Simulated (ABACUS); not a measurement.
**Single-point calculation at one volume of an equation of state of Tm (part 1 of 3)**

- system: Tm (1 atom in the cell)
- method: Kohn-Sham DFT of a periodic cell, PBE, PseudoDojo NC SR 0.4.1 PBE standard, lanthanides 3+ (f in core), spin-polarised (ABACUS 3.10.1)

The structure derives from a Materials Project entry. It belongs to a series of runs on one base structure; here: volume scaled by 0.94.

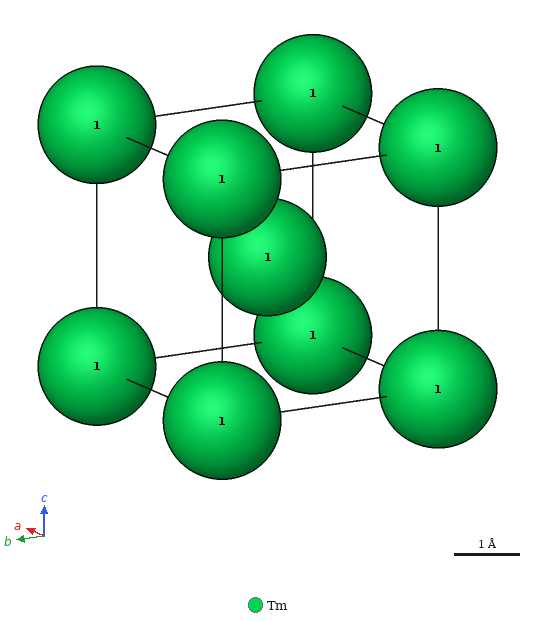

The structure (spheres-only view of the cell 2 times as large as that of the calculation, set on its symmetry axes, seen at an oblique angle; atoms are numbered from 1 in the order of the input).

**Key numbers**

```csv
quantity,value
outcome,converged
space group (tolerance 0.01 Å),Im-3m (229)
electrons treated,11
free energy,−1247.7490 eV
Fermi energy,10.903 eV
gap on the k-point mesh,none (metallic)
net moment of the cell,0.00 μB
integrated absolute moment,0.00 μB
pressure,2.31 GPa
largest force (length of the vector),under 0.001 eV/Å
hardware,"4 threads of AMD EPYC (Zen 3), 24 GiB of memory available, shared host"
wall time,17 s (CPU time 67 s)
peak memory,0.44 GiB
```

Points of doubt noted for this run: f electrons in core; home made orbitals.

**Input file**
```
INPUT_PARAMETERS
suffix              Tm
calculation         scf
basis_type          lcao
pseudo_dir          ./
orbital_dir         ./
symmetry            1
dft_functional      pbe
ecutwfc             100
pseudo_rcut         10
nspin               2
nbands              10
ks_solver           genelpa
smearing_method     fd
smearing_sigma      0.00367493
scf_thr             1e-07
scf_nmax            100
mixing_type         broyden
mixing_beta         0.4
cal_force           1
cal_stress          1
out_mul             1
```

**File STRU**
```
ATOMIC_SPECIES
Tm 168.9342 Tm.upf

NUMERICAL_ORBITAL
Tm_confined-atom_8au_3s2p2d1f.orb

LATTICE_CONSTANT
1.8897261246

LATTICE_VECTORS
-1.9303233549 1.9303233549 1.9303233549
1.9303233549 -1.9303233549 1.9303233549
1.9303233549 1.9303233549 -1.9303233549

ATOMIC_POSITIONS
Direct

Tm
0.0
1
0.0000000000 0.0000000000 0.0000000000 1 1 1 mag 0
```

**File KPT**
```
K_POINTS
0
Gamma
10 10 10 0 0 0
```

Command:
```bash
OMP_NUM_THREADS=1 mpirun -np 4 abacus > log
```

**Log**
```
ABACUS v3.10.1

               Atomic-orbital Based Ab-initio Computation at UStc

 ------------------------------------------------------------------------------------

 READING GENERAL INFORMATION
                           global_out_dir = OUT.Tm/
                           global_in_card = INPUT
                               pseudo_dir = ./
                              orbital_dir = ./
                                    DSIZE = 4
                                    GSIZE = 1

 READING UNITCELL INFORMATION
                                    ntype = 1
                  lattice constant (Bohr) = 1.88973
              lattice constant (Angstrom) = 1

 READING ATOM TYPE 1
                               atom label = Tm
                      L=0, number of zeta = 3
                      L=1, number of zeta = 2
                      L=2, number of zeta = 2
                      L=3, number of zeta = 1
             number of atom for this type = 1
               magnetization of element 1 = 0
          Autoset magnetism for this atom = 1

                        TOTAL ATOM NUMBER = 1
DIRECT COORDINATES
    atom                   x                   y                   z     mag                  vx                  vy                  vz
taud_Tm1            0.0000000000        0.0000000000        0.0000000000  1.0000        0.0000000000        0.0000000000        0.0000000000

                          Volume (Bohr^3) = 194.154
                             Volume (A^3) = 28.7706

 Lattice vectors: (Cartesian coordinate: in unit of a_0)
             -1.93032            +1.93032            +1.93032
             +1.93032            -1.93032            +1.93032
             +1.93032            +1.93032            -1.93032
 Reciprocal vectors: (Cartesian coordinate: in unit of 2 pi/a_0)
                   +0           +0.259024           +0.259024
            +0.259024                  +0           +0.259024
            +0.259024           +0.259024                  +0
 The esolver type has been set to : ksdft_lcao

                PAO radial cut off (Bohr) = 10

 Read in pseudopotential file is Tm.upf
                     pseudopotential type = NC
          exchange-correlation functional = PBE
                 nonlocal core correction = 1
                        valence electrons = 11
                                     lmax = 3
                           number of zeta = 4
                     number of projectors = 7
                           L of projector = 0
                           L of projector = 0
                           L of projector = 1
                           L of projector = 1
                           L of projector = 2
                           L of projector = 2
                           L of projector = 3
     initial pseudo atomic orbital number = 10
 The readin total magnetization is 1

 SETUP THE ELECTRONS NUMBER
            electron number of element Tm = 11
      total electron number of element Tm = 11
            AUTOSET number of electrons:  = 11
                           occupied bands = 6
                                   NLOCAL = 26
                                   NBANDS = 10
                                   NBANDS = 10
                                   NLOCAL = 26

 SETUP THE PLANE WAVE BASIS
 energy cutoff for charge/potential (unit:Ry) = 400
            fft grid for charge/potential = [ 45, 45, 45 ]
                        fft grid division = [ 3, 3, 3 ]
        big fft grid for charge/potential = [ 15, 15, 15 ]
                                     nbxx = 900
                                     nrxx = 24300

 SETUP PLANE WAVES FOR CHARGE/POTENTIAL
                    number of plane waves = 26227
                         number of sticks = 1199

 PARALLEL PW FOR CHARGE/POTENTIAL
     PROC   COLUMNS(POT)             PW
        1            299           6556
        2            300           6557
        3            300           6557
        4            300           6557
 --------------- sum -------------------
        4           1199          26227
                            number of |g| = 246
                                  max |g| = 36.0963
                                  min |g| = 0.134187

----------- Double Check Mixing Parameters Begin ------------
mixing_type: broyden
mixing_beta: 0.4
mixing_gg0: 1
mixing_gg0_min: 0.1
mixing_beta_mag: 1.6
mixing_gg0_mag: 0
mixing_ndim: 8
----------- Double Check Mixing Parameters End ------------

 LATTICE VECTORS: (CARTESIAN COORDINATE: IN UNIT OF A0)
             -1.93032            +1.93032            +1.93032
             +1.93032            -1.93032            +1.93032
             +1.93032            +1.93032            -1.93032
                       right hand lattice = 1
                                   NORM_A = 3.34342
                                   NORM_B = 3.34342
                                   NORM_C = 3.34342
                           ALPHA (DEGREE) = 109.471
                           BETA  (DEGREE) = 109.471
                           GAMMA (DEGREE) = 109.471

 The lattice vectors have been changed (STRU_SIMPLE.cif)

(for optimal symmetric configuration:)
                             BRAVAIS TYPE = 2
                     BRAVAIS LATTICE NAME = 02. Cubic I (body-centered)
                                    ibrav = 2
                                    IBRAV = 2
                                  BRAVAIS = BODY CENTERED CUBIC
                       LATTICE CONSTANT A = 3.86065
Original cell was already a primitive cell.
                        ROTATION MATRICES = 48
              PURE POINT GROUP OPERATIONS = 48
                   SPACE GROUP OPERATIONS = 48
                              POINT GROUP = O_h
               POINT GROUP IN SPACE GROUP = O_h

 SETUP K-POINTS
                                    nspin = 2
                   Input type of k points = Monkhorst-Pack(Gamma)
                                   nkstot = 1000
                       right hand lattice = 1
(for reciprocal lattice: )
                             BRAVAIS TYPE = 3
                     BRAVAIS LATTICE NAME = 03. Cubic F (face-centered)
                                    ibrav = 3
                       right hand lattice = 1
(for k-lattice: )
                             BRAVAIS TYPE = 3
                     BRAVAIS LATTICE NAME = 03. Cubic F (face-centered)
                                    ibrav = 3
                       right hand lattice = 1
                        ROTATION MATRICES = 48
                               nkstot_ibz = 47
K-POINTS REDUCTION ACCORDING TO SYMMETRY
     IBZ    DIRECT_X    DIRECT_Y    DIRECT_Z  WEIGHT  ibz2bz
       1  0.00000000  0.00000000  0.00000000  0.0010       0
       2 -0.10000000  0.10000000  0.00000000  0.0120       1
       3 -0.20000000  0.20000000  0.00000000  0.0120       2
       4 -0.30000000  0.30000000  0.00000000  0.0120       3
       5 -0.40000000  0.40000000  0.00000000  0.0120       4
       6  0.50000000  0.50000000  0.00000000  0.0060       5
       7  0.10000000  0.10000000 -0.20000000  0.0240      11
       8 -0.10000000 -0.20000000  0.30000000  0.0480      12
       9 -0.40000000  0.30000000  0.10000000  0.0480      13
      10  0.50000000  0.40000000  0.10000000  0.0480      14
      11 -0.20000000 -0.20000000  0.40000000  0.0240      22
      12  0.50000000  0.30000000  0.20000000  0.0480      23
      13  0.40000000  0.40000000  0.20000000  0.0240      24
      14  0.40000000  0.30000000  0.30000000  0.0240      33
      15 -0.10000000 -0.10000000  0.30000000  0.0080     111
      16 -0.10000000 -0.20000000  0.40000000  0.0240     112
      17  0.50000000  0.30000000  0.10000000  0.0240     113
      18  0.40000000  0.40000000  0.10000000  0.0120     114
      19 -0.10000000  0.10000000  0.10000000  0.0060     119
      20  0.50000000  0.20000000  0.20000000  0.0240     122
      21  0.40000000  0.30000000  0.20000000  0.0480     123
      22 -0.20000000  0.20000000  0.10000000  0.0240     128
      23  0.30000000  0.30000000  0.30000000  0.0080     133
      24 -0.30000000  0.30000000  0.10000000  0.0240     137
      25 -0.30000000  0.20000000  0.20000000  0.0240     138
      26 -0.40000000  0.40000000  0.10000000  0.0240     146
      27 -0.40000000  0.30000000  0.20000000  0.0480     147
      28  0.50000000  0.50000000  0.10000000  0.0120     155
      29  0.50000000  0.40000000  0.20000000  0.0480     156
      30  0.50000000  0.30000000  0.30000000  0.0240     157
[... 17 further k points ...]

                               nkstot now = 47
[... K-POINTS DIRECT COORDINATES: 47 rows ...]

           k-point number in this process = 47
       minimum distributed K point number = 47
[... stars of the k points ...]
                             nks(nspin=2) = 94
                          nkstot(nspin=2) = 94

[... K-POINTS CARTESIAN COORDINATES: 94 rows ...]

[... K-POINTS DIRECT COORDINATES: 94 rows ...]

 SETUP PLANE WAVES FOR WAVE FUNCTIONS
     energy cutoff for wavefunc (unit:Ry) = 100
              fft grid for wave functions = [ 45, 45, 45 ]
                    number of plane waves = 5017
                         number of sticks = 399

 PARALLEL PW FOR WAVE FUNCTIONS
     PROC   COLUMNS(POT)             PW
        1            100           1255
        2             99           1254
        3            101           1254
        4             99           1254
 --------------- sum -------------------
        4            399           5017

 SET NONLOCAL PSEUDOPOTENTIAL PROJECTORS
 max number of nonlocal projetors among all species is 7

 -------------------------------------------
 SELF-CONSISTENT
 -------------------------------------------

 SETUP SEARCHING RADIUS FOR PROGRAM TO SEARCH ADJACENT ATOMS
                  longest orb rcut (Bohr) = 8
   longest nonlocal projector rcut (Bohr) = 2.54
                     search radius (Bohr) = 21.1
              searching radius is (Bohr)) = 21.1
         searching radius unit is (Bohr)) = 1.89
                         PeriodicBoundary = 1
                        Radius(unit:lat0) = 11.2
                                   glayer = [ 6, 6, 6 ]
                             glayer_minus = [ 5, 5, 5 ]

Find the coordinate range of the input atom(unit:lat0).
                                  min_tau = [ -29, -29, -29 ]
                                  max_tau = [ 29, 29, 29 ]
                                BoxNumber = [ 11, 11, 11 ]

 SETUP EXTENDED REAL SPACE GRID FOR GRID INTEGRATION
                          real space grid = [ 45, 45, 45 ]
                 big cell numbers in grid = [ 15, 15, 15 ]
             meshcell numbers in big cell = [ 3, 3, 3 ]
                        extended fft grid = [ 24, 24, 24 ]
                dimension of extened grid = [ 64, 64, 64 ]
                            UnitCellTotal = 125
              Atom number in sub-FFT-grid = 1
    Local orbitals number in sub-FFT-grid = 26
                                ParaV.nnr = 25181
                                 init_chg = atomic

 LCAO ALGORITHM --------------- ION=   1  ELEC=   1--------------------------------
          total magnetism (Bohr mag/cell) = 0.446028
       absolute magnetism (Bohr mag/cell) = 0.446028
                        nelec for spin up = 5.72301
                      nelec for spin down = 5.27699

 Density error is 0.0796957394474
----------------------------------------------------------
     Energy           Rydberg                 eV
----------------------------------------------------------
 E_KohnSham     -91.7050187660       -1247.7107904151
 E_Harris       -92.0456141852       -1252.3448288284
 E_Fermi        0.8058358252         10.9639588749
----------------------------------------------------------

 LCAO ALGORITHM --------------- ION=   1  ELEC=   2--------------------------------
          total magnetism (Bohr mag/cell) = 0.347172
       absolute magnetism (Bohr mag/cell) = 0.347174
                        nelec for spin up = 5.67359
                      nelec for spin down = 5.32641

 Density error is 0.0450218224798
----------------------------------------------------------
     Energy           Rydberg                 eV
----------------------------------------------------------
 E_KohnSham     -91.7076964678       -1247.7472224162
 E_Harris       -91.9056334921       -1250.4402937917
 E_Fermi        0.8038607288         10.9370863096
----------------------------------------------------------

 LCAO ALGORITHM --------------- ION=   1  ELEC=   3--------------------------------
          total magnetism (Bohr mag/cell) = 0.33175
       absolute magnetism (Bohr mag/cell) = 0.33175
                        nelec for spin up = 5.66587
                      nelec for spin down = 5.33413

 Density error is 0.0158226343904
----------------------------------------------------------
     Energy           Rydberg                 eV
----------------------------------------------------------
 E_KohnSham     -91.7074919846       -1247.7444402795
 E_Harris       -91.8460345715       -1249.6294088774
 E_Fermi        0.8025521613         10.9192823358
----------------------------------------------------------

 LCAO ALGORITHM --------------- ION=   1  ELEC=   4--------------------------------
          total magnetism (Bohr mag/cell) = 0.243661
       absolute magnetism (Bohr mag/cell) = 0.243661
                        nelec for spin up = 5.62183
                      nelec for spin down = 5.37817

 Density error is 0.00347225342177
----------------------------------------------------------
     Energy           Rydberg                 eV
----------------------------------------------------------
 E_KohnSham     -91.7077678969       -1247.7481942591
 E_Harris       -91.7000482297       -1247.6431627992
 E_Fermi        0.8003144626         10.8888368837
----------------------------------------------------------

 LCAO ALGORITHM --------------- ION=   1  ELEC=   5--------------------------------
          total magnetism (Bohr mag/cell) = 0.214758
       absolute magnetism (Bohr mag/cell) = 0.214758
                        nelec for spin up = 5.60738
                      nelec for spin down = 5.39262

 Density error is 0.00171170350463
----------------------------------------------------------
     Energy           Rydberg                 eV
----------------------------------------------------------
 E_KohnSham     -91.7077647957       -1247.7481520650
 E_Harris       -91.6940905948       -1247.5621050168
 E_Fermi        0.8003954179         10.8899383367
----------------------------------------------------------

 LCAO ALGORITHM --------------- ION=   1  ELEC=   6--------------------------------
          total magnetism (Bohr mag/cell) = 0.171445
       absolute magnetism (Bohr mag/cell) = 0.171445
                        nelec for spin up = 5.58572
                      nelec for spin down = 5.41428

 Density error is 0.00119399960118
----------------------------------------------------------
     Energy           Rydberg                 eV
----------------------------------------------------------
 E_KohnSham     -91.7077947738       -1247.7485599383
 E_Harris       -91.7062873953       -1247.7280510010
 E_Fermi        0.8008557238         10.8962011197
----------------------------------------------------------

 LCAO ALGORITHM --------------- ION=   1  ELEC=   7--------------------------------
          total magnetism (Bohr mag/cell) = 0.146242
       absolute magnetism (Bohr mag/cell) = 0.146242
                        nelec for spin up = 5.57312
                      nelec for spin down = 5.42688

 Density error is 0.000941357054396
----------------------------------------------------------
     Energy           Rydberg                 eV
```
